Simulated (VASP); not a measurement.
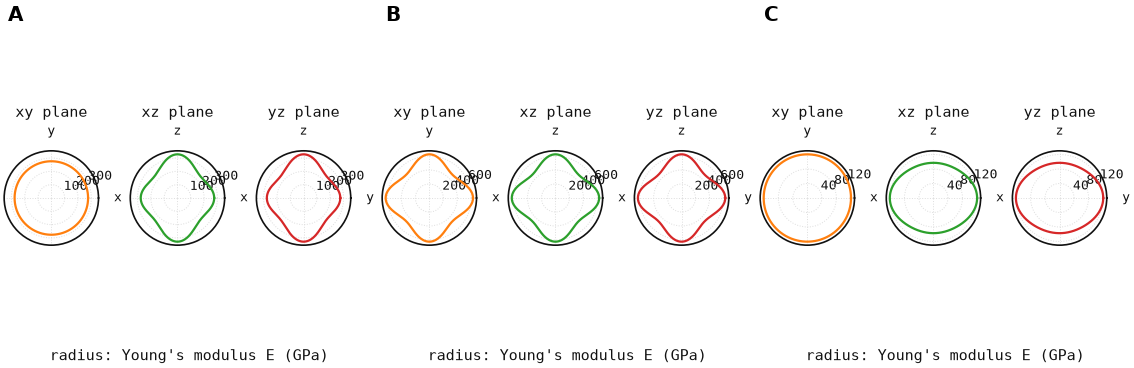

Each panel shows the Young's modulus as a function of direction in the xy, xz and yz planes for one of these solids: GaN, P6_3mc (No. 186), 11.8 Å³/atom; NbC, Fm-3m (No. 225), 11.3 Å³/atom; Sb, P6_3/mmc (No. 194), 27.5 Å³/atom.

How it was computed, with VASP 6.6.1: plane-wave DFT, no spin polarisation; elastic constants in Voigt order on the axes of the given cell. Level: PBE.

> Which panel belongs to which solid?

A is GaN (E along x, y, z: 276, 276, 328 GPa); B is NbC (E along x, y, z: 625, 625, 625 GPa); C is Sb (E along x, y, z: 121, 121, 97.1 GPa).

For Sb, limits of the calculation: imaginary modes.

Time and hardware: 3 timed runs behind this (inputs of 2 to 4 atoms) took 5.3 to 52 min of wall time each, on one MPI rank of various Intel Xeon processors. The hosts were shared with other jobs.
